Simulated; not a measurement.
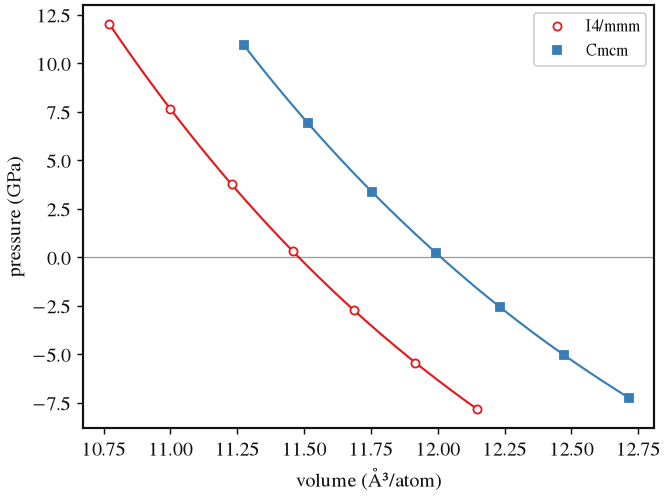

**Figure.** Pressure against volume, with one curve for each structure, for Cu.

Settings that differ: I4/mmm: k mesh 13×13×13; Cmcm: k mesh 11×11×11.

The fitted equilibrium volumes, smallest first, are I4/mmm 11.480, Cmcm 12.012 Å³/atom. The fitted bulk moduli, smallest first, are Cmcm 147.1, I4/mmm 160.3 GPa. For I4/mmm, the pressure falls from 12.04 GPa at volume 10.77 Å³/atom to −7.81 GPa at 12.15 Å³/atom, and changes sign near 11.48 Å³/atom. For Cmcm, the pressure falls from 10.94 GPa at volume 11.27 Å³/atom to −7.23 GPa at 12.71 Å³/atom, and changes sign near 12.01 Å³/atom.

Method: plane-wave DFT, no spin polarisation; energies at scaled volumes of the given cell, shape and fractions fixed, counted from the fit's minimum, third-order Birch-Murnaghan fit. Level: r2SCAN.

occupations Fermi–Dirac; smearing width 0.05 eV; potentials built-in PAW; wave cutoff 500 eV; density cutoff 2000 eV.

Limits of the calculation: the atomic fractions, and in a volume scan the shape, are frozen while scaling, which makes layered, chain and framework solids too stiff.

Timing: of two timed runs behind this (r2SCAN equation of state), the shorter needed 28 s of wall time and the longer 36 s, on 2 threads of AMD EPYC 7R43 (Zen 3) or Intel Xeon Platinum 8488C (Sapphire Rapids). The hosts were shared, and the program was a development build.
